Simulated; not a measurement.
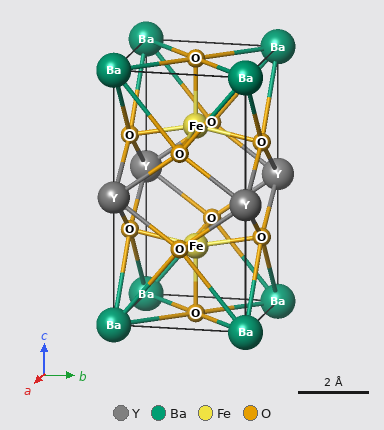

We look at a ball-and-stick model of the crystal slightly off an axis. Lines trace the edges of the simulation cell.

```cif
data_structure
_symmetry_space_group_name_H-M 'P 1'
_symmetry_Int_Tables_number 1
_cell_length_a 3.9114
_cell_length_b 3.8969
_cell_length_c 7.5290
_cell_angle_alpha 90.000
_cell_angle_beta 90.000
_cell_angle_gamma 90.000
_cell_volume 114.76
loop_
_atom_site_label
_atom_site_type_symbol
_atom_site_fract_x
_atom_site_fract_y
_atom_site_fract_z
_atom_site_occupancy
Y1 Y 0.00000 0.00000 0.50000 1
Ba1 Ba 0.00000 0.00000 0.00000 1
Fe1 Fe 0.50000 0.50000 0.26414 1
Fe2 Fe 0.50000 0.50000 0.73586 1
O1 O 0.50000 0.50000 0.00000 1
O2 O 0.50000 0.00000 0.31400 1
O3 O 0.50000 0.00000 0.68600 1
O4 O 0.00000 0.50000 0.31250 1
O5 O 0.00000 0.50000 0.68750 1
```

Calculation details: DFT, PAW plane waves, PBE; a basis cut at 420 eV, Brillouin-zone sampling on a 5×5×3 mesh, Fermi-Dirac smearing of 0.1 eV, collinear spins.

### Where do the moments sit, and how are they aligned?

In the lowest state found: antiferromagnetic (within this cell). Site moments: 1 Fe +3.1 μB and 1 Fe −3.1 μB. The net spin moment of the whole cell is 0.0 μB.

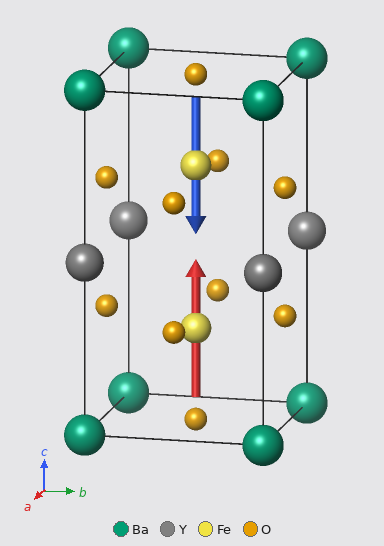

Arrows are the site magnetic moments above 0.25 μB (those induced on non-metal atoms are left out); longer means larger, and red and blue are up and down (without spin-orbit coupling the axis itself is arbitrary).

The picture shows a structure as deposited in the Crystallography Open Database, scaled to 98.5 % of the listed volume; the geometry isn't optimised. It was run through an electronic-structure code as a DFT input.

Timing: the run behind this (9 atoms in its input) took 74 s of wall time on 2 threads (processor not recorded). The program was a development build.
